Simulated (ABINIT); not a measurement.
Geometry relaxation of Rh (part 1 of 2)

The run: geometry relaxation of Rh (2 atoms in the cell). Method and program: Kohn-Sham DFT of a periodic cell, r2SCAN, JTH PAW PBE v2.0, no spin polarisation (ABINIT 10.8.3).

The structure derives from a Materials Project entry.

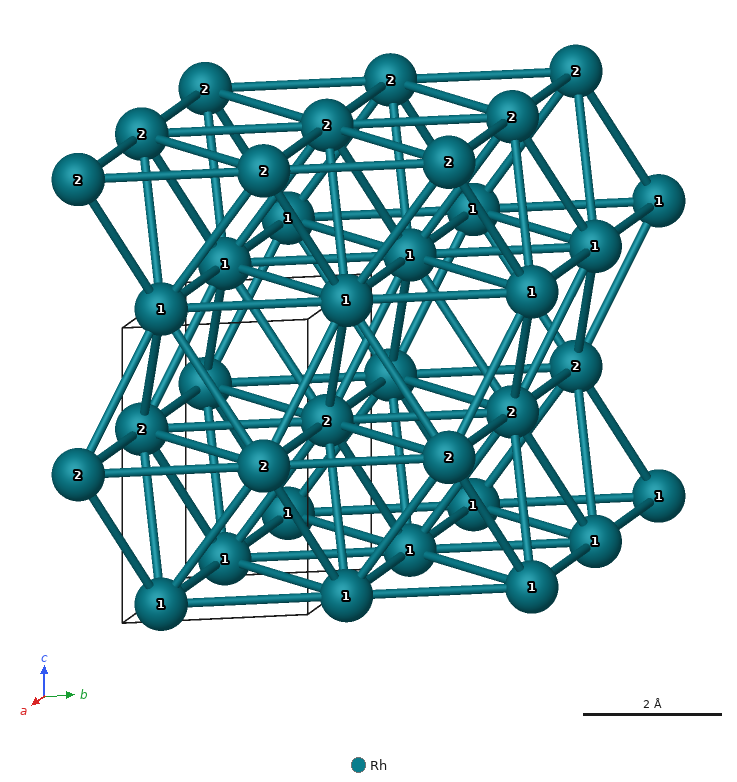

The input geometry (ball-and-stick view of the cell of the calculation, repeated 3 × 3 × 2, seen slightly off an axis; atoms are numbered from 1 in the order of the input). An atom can appear more than once, as a periodic image. Near neighbours in the periodic cell (some may lie outside the picture): Rh has 12 Rh at 2.72 to 2.73 Å.

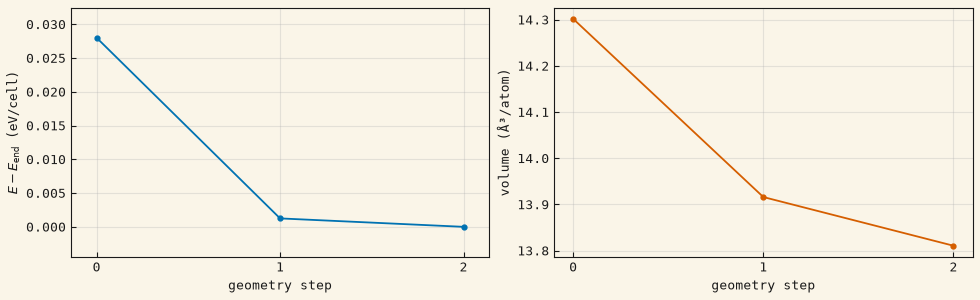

Progress of the relaxation, step by step (steps are counted from 0).

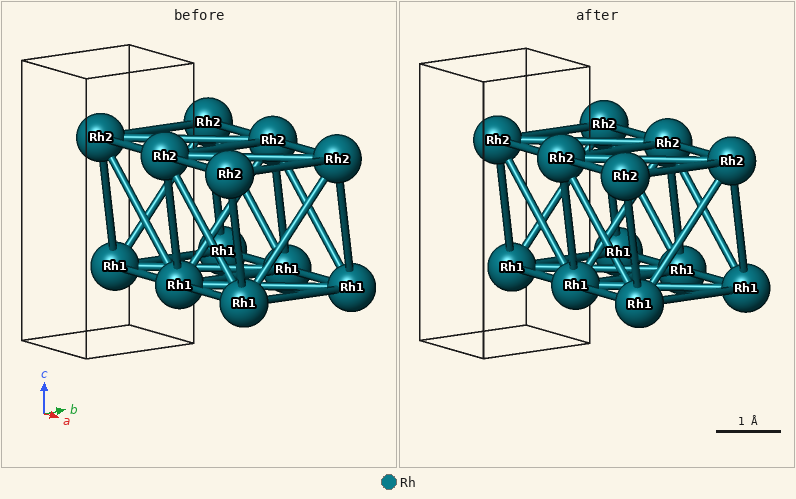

Before (left) and after (right) the relaxation, at one scale (ball-and-stick view of the cell of the calculation, repeated 3 × 2 × 1, seen slightly off an axis). No atom moves by more than 0.005 Å relative to the cell. The volume changes by −3.4 %, with a = b 2.731 → 2.700 Å (−1.1 %), c 4.428 → 4.375 Å (−1.2 %). Among the contacts that change: Rh1–Rh2 2.718 → 2.686 Å, Rh1–Rh1 2.731 → 2.700 Å. The space group stays P6_3/mmc (No. 194). The energy falls by 28.0 meV per cell of the calculation in 2 geometry steps. All forces vanish by symmetry, so only the cell relaxes. (Atoms are counted from 1 in the order of the input.)

The input and output of the run follow.

Input file
```
pp_dirpath "./"
pseudos "Rh.GGA_PBE-JTH.xml"

acell 3*1.0
rprim
     5.1608024419     0.0000000000     0.0000000000
    -2.5804012209     4.4693860187     0.0000000000
     0.0000000000     0.0000000000     8.3686313559
ntypat 1
znucl 45
natom 2
typat 1 1
xred
     0.3333333333     0.6666666667     0.2500000000
     0.6666666667     0.3333333333     0.7500000000
chkprim 0
chksymtnons 0
tolsym 1.0e-6

ecut 19.0
pawecutdg 38.0

kptopt 1
ngkpt 9 9 5
nshiftk 1
shiftk 0.0 0.0 0.0

ixc -497498
usekden 1
pawxcdev 0

nband 21
occopt 3
tsmear 0.05 eV

nstep 100
tolvrs 1.0e-7

iomode 3
prtwf 0
prtden 0
prteig 0
prtebands 0
enunit 2

ionmov 22
ntime 60
tolmxf 0.0005
optcell 2
dilatmx 1.08
ecutsm 0.5
```

Launched with:
```bash
abinit run.abi > log 2>&1
```

What the program printed
```
.Version 10.8.3 of ABINIT
 Symmetries : space group P6_3/m m c (#194); Bravais hP (primitive hexag.)
================================================================================
 Values of the parameters that define the memory need of the present run
     intxc =       0    ionmov =      22      iscf =      17    lmnmax =      18
     lnmax =       6     mgfft =      36  mpssoang =       3    mqgrid =    3001
     natom =       2  nloc_mem =       2    nspden =       1   nspinor =       1
    nsppol =       1      nsym =      24    n1xccc =       1    ntypat =       1
    occopt =       3   xclevel =       2
       mpw =         985          nfft =       20736          nkpt =          36
 PAW method is used; the additional fine FFT grid is defined by:
   mgfftf=        54    nfftf =     55296
================================================================================
================================================================================

--------------------------------------------------------------------------------
------------- Echo of variables that govern the present computation ------------
--------------------------------------------------------------------------------
 -outvars: echo values of preprocessed input variables --------
            acell      1.0000000000E+00  1.0000000000E+00  1.0000000000E+00 Bohr
              amu      1.02905500E+02
          chkprim           0
      chksymtnons           0
          dilatmx      1.08000000E+00
             ecut      1.90000000E+01 Hartree
           ecutsm      5.00000000E-01 Hartree
           enunit           2
           ionmov          22
              ixc     -497498
         kptrlatt        9    0    0      0    9    0      0    0    5
          kptrlen      4.18431568E+01
            natom           2
            nband          21
            ngfft          24      24      36
          ngfftdg          32      32      54
             nkpt          36
            nstep         100
             nsym          24
            ntime          60
           ntypat           1
           occopt           3
          optcell           2
        pawecutdg      3.80000000E+01 Hartree
         pawxcdev           0
           prtden           0
        prtebands           0
           prteig           0
          prtkden           1
            prtwf           0
            rprim      5.1608024419E+00  0.0000000000E+00  0.0000000000E+00
                      -2.5804012209E+00  4.4693860187E+00  0.0000000000E+00
                       0.0000000000E+00  0.0000000000E+00  8.3686313559E+00
          spgroup         194
           tolmxf      5.00000000E-04
           tolsym      1.00000000E-06
           tolvrs      1.00000000E-07
           tsmear      1.83746611E-03 Hartree
            typat      1  1
          usekden           1
           useylm           1
           xangst      1.7639279748E-11  1.5767314841E+00  1.1071222492E+00
                       1.3654895202E+00  7.8836574207E-01  3.3213667477E+00
            xcart      3.3333407782E-11  2.9795906791E+00  2.0921578390E+00
                       2.5804012210E+00  1.4897953396E+00  6.2764735169E+00
             xred      3.3333333333E-01  6.6666666667E-01  2.5000000000E-01
                       6.6666666667E-01  3.3333333333E-01  7.5000000000E-01
            znucl       45.00000

================================================================================

 chkinp: Checking input parameters for consistency.

================================================================================
== DATASET  1 ==================================================================

--- !DatasetInfo
iteration_state: {dtset: 1, }
dimensions: {natom: 2, nkpt: 36, mband: 21, nsppol: 1, nspinor: 1, nspden: 1, mpw: 985, }
cutoff_energies: {ecut:  19.0, pawecutdg:  38.0, }
electrons: {nelect:   3.40000000E+01, charge:   0.00000000E+00, occopt:   3.00000000E+00, tsmear:   1.83746611E-03, }
meta: {optdriver: 0, ionmov: 22, optcell: 2, iscf: 17, paral_kgb: 0, }
...

 Real(R)+Recip(G) space primitive vectors, cartesian coordinates (Bohr,Bohr^-1):
 R(1)=  5.1608024  0.0000000  0.0000000  G(1)=  0.1937683  0.1118722  0.0000000
 R(2)= -2.5804012  4.4693860  0.0000000  G(2)=  0.0000000  0.2237444  0.0000000
 R(3)=  0.0000000  0.0000000  8.3686314  G(3)=  0.0000000  0.0000000  0.1194939
 Unit cell volume ucvol=  1.9302766E+02 bohr^3
 Angles (23,13,12)=  9.00000000E+01  9.00000000E+01  1.20000000E+02 degrees

 Coarse grid specifications (used for wave-functions):

 getcut: wavevector=  0.0000  0.0000  0.0000  ngfft=  24  24  36
         ecut(hartree)=     22.162   => boxcut(ratio)=   2.02994

 Fine grid specifications (used for densities):

 getcut: wavevector=  0.0000  0.0000  0.0000  ngfft=  32  32  54
         ecut(hartree)=     44.323   => boxcut(ratio)=   2.06896

--- Pseudopotential description ------------------------------------------------
- pspini: atom type   1  psp file is ./Rh.GGA_PBE-JTH.xml
 Pseudopotential format is: paw10
 basis_size (lnmax)=  6 (lmn_size= 18), orbitals=   0   0   1   1   2   2
 Spheres core radius: rc_sph= 2.21251062
 Shapefunction is SIN type: shapef(r)=[sin(pi*r/rshp)/(pi*r/rshp)]**2
 Radius for shape functions =  2.00372819
 Compensation charge density is not taken into account in XC energy/potential

   1.49727597E+03                                ecore*ucvol(ha*bohr**3)
--------------------------------------------------------------------------------

================================================================================

=== [ionmov=22] Limited-memory Broyden-Fletcher-Goldfarb-Shanno method
================================================================================

--- Iteration: ( 1/60) Internal Cycle: (1/1)
--------------------------------------------------------------------------------

---SELF-CONSISTENT-FIELD CONVERGENCE--------------------------------------------

--- !BeginCycle
iteration_state: {dtset: 1, itime: 1, icycle: 1, }
solver: {iscf: 17, nstep: 100, nline: 4, wfoptalg: 10, }
tolerances: {tolvrs: 1.00E-07, }
...

     iter   Etot(hartree)      deltaE(h)  residm     nres2
 ETOT  1  -186.57947628895    -1.866E+02 3.830E+01 3.074E+01
 ETOT  2  -191.13715346490    -4.558E+00 2.040E-01 1.026E+01
 ETOT  3  -191.16229106066    -2.514E-02 6.056E-02 1.777E+00
 ETOT  4  -191.16272759847    -4.365E-04 6.113E-03 2.351E+00
 ETOT  5  -191.16514535286    -2.418E-03 3.509E-03 2.841E-01
 ETOT  6  -191.16442024478     7.251E-04 3.228E-03 8.160E-02
 ETOT  7  -191.16438140574     3.884E-05 9.299E-04 4.309E-02
 ETOT  8  -191.16429381668     8.759E-05 3.378E-03 2.431E-03
 ETOT  9  -191.16430014260    -6.326E-06 1.354E-03 8.724E-05
 ETOT 10  -191.16430078908    -6.465E-07 4.453E-04 1.204E-05
 ETOT 11  -191.16430077213     1.695E-08 3.961E-04 2.784E-06
 ETOT 12  -191.16430076632     5.815E-09 2.099E-04 2.915E-08

 At SCF step   12       nres2   =  2.91E-08 < tolvrs=  1.00E-07 =>converged.

Result for kinetic energy density :

--------------------------------------------------------------------------------
 Total kinetic energy density [Ha/Bohr^3]
)     Maximum=    1.0143E+00  at reduced coord.    0.8125    0.4375    0.7593
)     Minimum=    1.0150E-02  at reduced coord.    0.0000    0.0000    0.0000
   Integrated=    3.0051E+01
--------------------------------------------------------------------------------

 Cartesian components of stress tensor (hartree/bohr^3)
  sigma(1 1)=  2.96343264E-04  sigma(3 2)=  0.00000000E+00
  sigma(2 2)=  2.96343262E-04  sigma(3 1)=  0.00000000E+00
  sigma(3 3)=  3.14701878E-04  sigma(2 1)= -4.52872674E-13

--- !ResultsGS
iteration_state: {dtset: 1, itime: 1, icycle: 1, }
comment   : Summary of ground state results
lattice_vectors:
- [  5.1608024,   0.0000000,   0.0000000, ]
- [ -2.5804012,   4.4693860,   0.0000000, ]
- [  0.0000000,   0.0000000,   8.3686314, ]
lattice_lengths: [   5.16080,    5.16080,    8.36863, ]
lattice_angles: [ 90.000,  90.000, 120.000, ] # degrees, (23, 13, 12)
lattice_volume:   1.9302766E+02
convergence: {deltae:  5.815E-09, res2:  2.915E-08, residm:  2.099E-04, diffor: null, }
etotal    :  -1.91164301E+02
entropy   :   0.00000000E+00
fermie    :   5.65519094E-01
cartesian_stress_tensor: # hartree/bohr^3
- [  2.96343264E-04,  -4.52872674E-13,   0.00000000E+00, ]
- [ -4.52872674E-13,   2.96343262E-04,   0.00000000E+00, ]
- [  0.00000000E+00,   0.00000000E+00,   3.14701878E-04, ]
pressure_GPa:  -8.8988E+00
xred      :
- [  3.3333E-01,   6.6667E-01,   2.5000E-01, Rh]
- [  6.6667E-01,   3.3333E-01,   7.5000E-01, Rh]
cartesian_forces: # hartree/bohr
- [  1.04349866E-28,  -1.80739270E-28,  -0.00000000E+00, ]
- [ -1.04349866E-28,   1.80739270E-28,  -0.00000000E+00, ]
force_length_stats: {min:   2.08699733E-28, max:   2.08699733E-28, mean:   2.08699733E-28, }
...

 Integrated electronic density in atomic spheres:
 ------------------------------------------------
 Atom  Sphere_radius  Integrated_density
    1        2.21251         14.86061469
    2        2.21251         14.86061469

---OUTPUT-----------------------------------------------------------------------

 Cartesian coordinates (xcart) [bohr]
  3.33334077818309E-11  2.97959067913333E+00  2.09215783897500E+00
  2.58040122096667E+00  1.48979533956667E+00  6.27647351692500E+00
 Reduced coordinates (xred)
  3.33333333333333E-01  6.66666666666666E-01  2.50000000000000E-01
  6.66666666666666E-01  3.33333333333333E-01  7.50000000000000E-01
 Cartesian forces (fcart) [Ha/bohr]; max,rms= 1.80739E-28 1.20493E-28 (free atoms)
  1.04349866264715E-28 -1.80739270130552E-28 -0.00000000000000E+00
 -1.04349866264715E-28  1.80739270130552E-28 -0.00000000000000E+00
 Gradient of E wrt nuclear positions in reduced coordinates (gred)
 -5.38529044630877E-28  1.07705808926175E-27 -0.00000000000000E+00
  5.38529044630877E-28 -1.07705808926175E-27 -0.00000000000000E+00
 Scale of Primitive Cell (acell) [bohr]
  1.00000000000000E+00  1.00000000000000E+00  1.00000000000000E+00
 Real space primitive translations (rprimd) [bohr]
  5.16080244190000E+00  0.00000000000000E+00  0.00000000000000E+00
 -2.58040122090000E+00  4.46938601870000E+00  0.00000000000000E+00
  0.00000000000000E+00  0.00000000000000E+00  8.36863135590000E+00
 Unitary Cell Volume (ucvol) [Bohr^3]=  1.93027656373702E+02
 Angles (23,13,12)= [degrees]
  9.00000000000000E+01  9.00000000000000E+01  1.19999999998954E+02
 Lengths [Bohr]
  5.16080244190000E+00  5.16080244196319E+00  8.36863135590000E+00
 Stress tensor in cartesian coordinates (strten) [Ha/bohr^3]
  2.96343264305221E-04 -4.52872674405729E-13  0.00000000000000E+00
 -4.52872674405729E-13  2.96343262460488E-04  0.00000000000000E+00
  0.00000000000000E+00  0.00000000000000E+00  3.14701878489879E-04
 Total energy (etotal) [Ha]= -1.91164300766317E+02

--- Iteration: ( 2/60) Internal Cycle: (1/1)
--------------------------------------------------------------------------------

---SELF-CONSISTENT-FIELD CONVERGENCE--------------------------------------------

--- !BeginCycle
iteration_state: {dtset: 1, itime: 2, icycle: 1, }
solver: {iscf: 17, nstep: 100, nline: 4, wfoptalg: 10, }
tolerances: {tolvrs: 1.00E-07, }
...
```
